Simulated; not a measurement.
```xyz
36
Lattice="9.5585 0.0000 0.0000 0.0000 9.5585 0.0000 0.0000 0.0000 9.5585" Properties=species:S:1:pos:R:3 pbc="T T T"
K     2.3896    2.3896    2.3896
K     7.1689    7.1689    2.3896
K     7.1689    2.3896    7.1689
K     2.3896    7.1689    7.1689
K     7.1689    2.3896    2.3896
K     2.3896    7.1689    2.3896
K     2.3896    2.3896    7.1689
K     7.1689    7.1689    7.1689
Pt    0.0000    0.0000    0.0000
Pt    4.7792    4.7792    0.0000
Pt    4.7792    0.0000    4.7792
Pt    0.0000    4.7792    4.7792
Cl    2.2915    0.0000    0.0000
Cl    7.0707    4.7792    0.0000
Cl    7.0707    0.0000    4.7792
Cl    2.2915    4.7792    4.7792
Cl    0.0000    2.2915    0.0000
Cl    4.7792    7.0707    0.0000
Cl    4.7792    2.2915    4.7792
Cl    0.0000    7.0707    4.7792
Cl    7.2670    0.0000    0.0000
Cl    2.4878    4.7792    0.0000
Cl    2.4878    0.0000    4.7792
Cl    7.2670    4.7792    4.7792
Cl    4.7792    2.4878    0.0000
Cl    0.0000    7.2670    0.0000
Cl    0.0000    2.4878    4.7792
Cl    4.7792    7.2670    4.7792
Cl    0.0000    0.0000    2.2915
Cl    4.7792    4.7792    2.2915
Cl    4.7792    0.0000    7.0707
Cl    0.0000    4.7792    7.0707
Cl    4.7792    0.0000    2.4878
Cl    0.0000    4.7792    2.4878
Cl    0.0000    0.0000    7.2670
Cl    4.7792    4.7792    7.2670
```

Space group Fm-3m; not relaxed (largest force 0.5 eV/Å); computed pressure about 3 GPa in this cell.

Theory: DFT, PAW plane waves, r2SCAN.

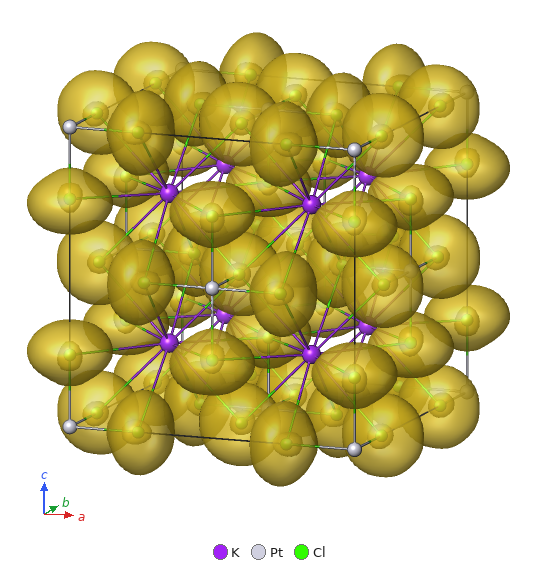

K₂PtCl₆. Isosurface of the electron localisation function at 0.7 (yellow), seen slightly off an axis. Core shells are left out. Sticks mark near contacts.

Core electrons are frozen (PAW), and the valence fields are smoothed inside the atomic spheres.

Describe the localisation domains.

Answer. The ELF exceeds this value in 24 regions wrapped around Cl (the valence shell of each), counted in one cell of 36 atoms. Regions shared between cells count once.

Values along the shortest contacts:
Pt–Cl (2.29 Å): the ELF peaks at about 0.80 in the valence shell of Cl, 0.8 Å from its nucleus, and is about 0.40 at the midpoint. K–Cl (3.38 Å): the ELF is about 0.05 at the midpoint (a closed-shell, largely ionic contact).

The run behind this (9 atoms in its input) took 73 s of wall time on one thread (processor not recorded). The program was a development build.
